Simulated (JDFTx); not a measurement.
Ru: single-point calculation

The run: single-point calculation of Ru (P6₃/mmc, 2 atoms in the cell). Method and program: Kohn-Sham DFT of a periodic cell, PBE, PseudoDojo-SR-PBE-0.5-standard, no spin polarisation (JDFTx 1.7.0 (patched build)).

The structure derives from an entry of the Crystallography Open Database.

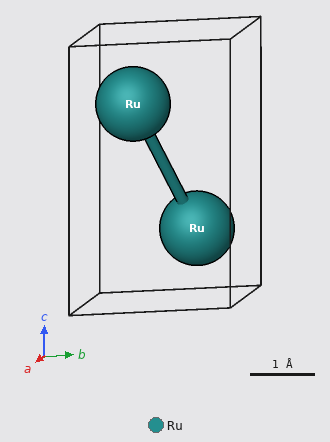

*The structure (ball-and-stick view of the cell of the calculation, seen slightly off an axis).*

Near neighbours in the crystal (not all of them lie inside the picture): Ru has 12 Ru at 2.65 to 2.71 Å.

## Results in brief

| quantity | value |
| --- | --- |
| outcome | converged |
| space group (tolerance 0.01 Å) | P6₃/mmc (194) |
| electrons treated | 32 |
| free energy | −5184.2049 eV |
| Fermi energy | 23.640 eV |
| gap on the k-point mesh | none (metallic) |
| pressure | 5.14 GPa |
| largest force (length of the vector) | under 0.001 eV/Å |
| hardware | 1 thread of Intel Xeon (Sapphire Rapids), 64 GiB of memory available, shared host |
| wall time | 76 s |
| peak memory | 0.2 GiB |

## Notes

The cell is under a pressure of 5.1 GPa at this level, so it is not at its volume of zero pressure.

## The input
```
lattice \
    5.1132209480    -2.5566104740     0.0000000000 \
    0.0000000000     4.4281792362     0.0000000000 \
    0.0000000000     0.0000000000     8.0916182930
coords-type Lattice
ion Ru     0.6666666667     0.3333333333     0.7500000000 1
ion Ru     0.3333333333     0.6666666667     0.2500000000 1

ion-species pseudo/Ru.upf
elec-cutoff 42 336
elec-ex-corr gga-PBE
kpoint-folding 11 11 6
elec-smearing Fermi 0.0018374661
elec-n-bands 23
electronic-SCF nIterations 100 energyDiffThreshold 1e-09
electronic-minimize nIterations 30 energyDiffThreshold 1e-7
converge-empty-states yes
forces-output-coords Cartesian

dump-name run.$VAR
dump End Ecomponents EigStats BandEigs Kpoints Forces Stress
```

Launched with:
```bash
jdftx -c 1 -i Ru.in -o Ru.out
```

## The program's output
```
*************** JDFTx 1.7.0 (patched build) ***************

Input parsed successfully to the following command list (including defaults):
[... the input with its defaults ...]

---------- Setting up symmetries ----------

Found 24 point-group symmetries of the bravais lattice
Found 24 space-group symmetries with basis
Applied RMS atom displacement 2.95212e-10 bohrs to make symmetries exact.

---------- Initializing the Grid ----------
R =
[      5.11322     -2.55661            0  ]
[            0      4.42818            0  ]
[            0            0      8.09162  ]
unit cell volume = 183.213
G =
[    1.22881   0.709455         -0  ]
[          0    1.41891          0  ]
[          0         -0   0.776505  ]
Minimum fftbox size, Smin = [  44  44  68  ]
Chosen fftbox size, S = [  48  48  70  ]

---------- Initializing tighter grid for wavefunction operations ----------
R =
[      5.11322     -2.55661            0  ]
[            0      4.42818            0  ]
[            0            0      8.09162  ]
unit cell volume = 183.213
G =
[    1.22881   0.709455         -0  ]
[          0    1.41891          0  ]
[          0         -0   0.776505  ]
Minimum fftbox size, Smin = [  32  32  48  ]
Chosen fftbox size, S = [  32  32  48  ]

---------- Exchange Correlation functional ----------
Initalized PBE GGA exchange.
Initalized PBE GGA correlation.

---------- Setting up pseudopotentials ----------
Width of ionic core gaussian charges (only for fluid interactions / plotting) set to 0

Reading pseudopotential file 'pseudo/Ru.upf':
  'Ru' pseudopotential, 'PBE' functional
  Generated using ONCVPSP code by D. R. Hamann
  16 valence electrons, 4 orbitals, 6 projectors, 1001 radial grid points, with lMax = 2
    4S    l: 0   occupation:  2.0   eigenvalue: -2.806593
    4P    l: 1   occupation:  6.0   eigenvalue: -1.705763
    4D    l: 2   occupation:  7.0   eigenvalue: -0.191184
    5S    l: 0   occupation:  1.0   eigenvalue: -0.155807
  Core radius for overlap checks: 1.34 bohrs.

Initialized 1 species with 2 total atoms.

Folded 1 k-points by 11x11x6 to 726 k-points.

---------- Setting up k-points, bands, fillings ----------
Reduced to 64 k-points under symmetry.
Computing the number of bands and number of electrons
Calculating initial fillings.
nElectrons:  32.000000   nBands: 23   nStates: 64

----- Setting up reduced wavefunction bases (one per k-point) -----
average nbasis = 2381.963 , ideal nbasis = 2381.898

---------- Setting up ewald sum ----------
Optimum gaussian width for ewald sums = 2.018630 bohr.
Real space sum over 1521 unit cells with max indices [  6  6  4  ]
Reciprocal space sum over 2057 terms with max indices [  5  5  8  ]

---------- Allocating electronic variables ----------
Initializing wave functions:  linear combination of atomic orbitals
Note: number of bands (23) exceeds available atomic orbitals (20)
Ru pseudo-atom occupations:   s ( 2 0 )  p ( 6 )  d ( 8 )
	FillingsUpdate:  mu: +0.849785057  nElectrons: 32.000000
LCAOMinimize: Iter:   0  F: -190.3871829310472492  |grad|_K:  2.128e-03  alpha:  1.000e+00
	FillingsUpdate:  mu: +0.892887087  nElectrons: 32.000000
LCAOMinimize: Iter:   1  F: -190.4446098331634403  |grad|_K:  5.575e-05  alpha:  7.119e-01  linmin:  2.497e-01  cgtest: -9.068e-01
	FillingsUpdate:  mu: +0.892902819  nElectrons: 32.000000
[... 4 lines of inner loops ...]
LCAOMinimize: Iter:   4  F: -190.4446463632749840  |grad|_K:  3.514e-07  alpha:  9.460e-01  linmin:  8.660e-05  cgtest:  2.747e-01
	FillingsUpdate:  mu: +0.891866862  nElectrons: 32.000000
LCAOMinimize: Iter:   5  F: -190.4446463647160783  |grad|_K:  8.648e-09  alpha:  6.904e-01  linmin:  7.032e-03  cgtest: -2.506e-02
LCAOMinimize: Converged (|Delta F|<1.000000e-06 for 2 iters).

-------- Electronic minimization -----------
Will mix electronic density at each iteration.
	FillingsUpdate:  mu: +0.891866862  nElectrons: 32.000000
	FillingsUpdate:  mu: +0.885692790  nElectrons: 32.000000
SCF: Cycle:  0   F: -190.508338699986410   dF: -6.369e-02   |Residual|: 9.358e-02   |deigs|: 2.112e-01
	FillingsUpdate:  mu: +0.871648834  nElectrons: 32.000000
SCF: Cycle:  1   F: -190.515768755576943   dF: -7.430e-03   |Residual|: 2.737e-02   |deigs|: 1.654e-02
	FillingsUpdate:  mu: +0.868689305  nElectrons: 32.000000
SCF: Cycle:  2   F: -190.516004439756642   dF: -2.357e-04   |Residual|: 1.137e-02   |deigs|: 3.281e-03
	FillingsUpdate:  mu: +0.869212609  nElectrons: 32.000000
SCF: Cycle:  3   F: -190.516006263855729   dF: -1.824e-06   |Residual|: 2.872e-03   |deigs|: 8.658e-04
	FillingsUpdate:  mu: +0.868938626  nElectrons: 32.000000
SCF: Cycle:  4   F: -190.516012349811632   dF: -6.086e-06   |Residual|: 1.430e-03   |deigs|: 3.364e-04
	FillingsUpdate:  mu: +0.868692418  nElectrons: 32.000000
SCF: Cycle:  5   F: -190.516014152950220   dF: -1.803e-06   |Residual|: 5.360e-04   |deigs|: 3.155e-04
	FillingsUpdate:  mu: +0.868746261  nElectrons: 32.000000
SCF: Cycle:  6   F: -190.516014334007963   dF: -1.811e-07   |Residual|: 1.207e-04   |deigs|: 7.074e-05
	FillingsUpdate:  mu: +0.868733030  nElectrons: 32.000000
SCF: Cycle:  7   F: -190.516014333809920   dF: +1.980e-10   |Residual|: 8.988e-05   |deigs|: 2.075e-05
	FillingsUpdate:  mu: +0.868748305  nElectrons: 32.000000
SCF: Cycle:  8   F: -190.516014342586658   dF: -8.777e-09   |Residual|: 2.251e-05   |deigs|: 8.898e-05
	FillingsUpdate:  mu: +0.868747713  nElectrons: 32.000000
SCF: Cycle:  9   F: -190.516014342734536   dF: -1.479e-10   |Residual|: 7.050e-06   |deigs|: 4.722e-05
	FillingsUpdate:  mu: +0.868745597  nElectrons: 32.000000
SCF: Cycle: 10   F: -190.516014342706285   dF: +2.825e-11   |Residual|: 1.217e-05   |deigs|: 1.645e-05
	FillingsUpdate:  mu: +0.868746397  nElectrons: 32.000000
SCF: Cycle: 11   F: -190.516014342789589   dF: -8.330e-11   |Residual|: 5.158e-06   |deigs|: 2.608e-05
	FillingsUpdate:  mu: +0.868747015  nElectrons: 32.000000
SCF: Cycle: 12   F: -190.516014342810848   dF: -2.126e-11   |Residual|: 1.240e-06   |deigs|: 1.247e-05
SCF: Converged (|Delta E|<1.000000e-09 for 2 iters).

Setting wave functions to eigenvectors of Hamiltonian
Converging empty states (this may take a while): |deigs|: 5.859e-04

# Stress tensor in Cartesian coordinates [Eh/a0^3]:
[ -0.000174954            0            0  ]
[            0 -0.000174954            0  ]
[            0            0 -0.000174211  ]

# Ionic positions in lattice coordinates:
ion Ru   0.666666666666667   0.333333333333333   0.750000000000000 1
ion Ru   0.333333333333333   0.666666666666667   0.250000000000000 1

# Forces in Cartesian coordinates:
force Ru  -0.000000000000000  -0.000000000000000  -0.000000000000000 1
force Ru   0.000000000000000   0.000000000000000  -0.000000000000000 1

# Energy components:
   Eewald =     -163.9922064428763235
       EH =       28.3790597750778701
     Eloc =     -113.2046770560101407
      Enl =       15.5892982801578501
      Exc =      -34.1493498051823394
 Exc_core =       11.6458407089515248
       KE =       65.2166382943662626
-------------------------------------
     Etot =     -190.5153962455153192
       TS =        0.0006180972955307
-------------------------------------
        F =     -190.5160143428108483

IonicMinimize: Iter:   0  F: -190.516014342810848  |grad|_K:  5.126e-36
IonicMinimize: Converged (|grad|_K<1.000000e-04).

#--- Lowdin population analysis ---
# oxidation-state Ru +0.091 +0.091

Dumping 'run.eigStats' ...
	eMin: -1.817107 at state 0 ( [ +0.000000 +0.000000 +0.000000 ] spin 0 )
	HOMO: +0.868059 at state 12 ( [ +0.000000 +0.272727 +0.000000 ] spin 0 )
	mu  : +0.868747
	LUMO: +0.869384 at state 48 ( [ +0.181818 +0.272727 +0.000000 ] spin 0 )
	eMax: +1.546663 at state 24 ( [ +0.090909 +0.090909 +0.000000 ] spin 0 )
	HOMO-LUMO gap: +0.001325
	Optical gap  : +0.003195 at state 18 ( [ +0.000000 +0.363636 +0.333333 ] spin 0 )
Done!
```
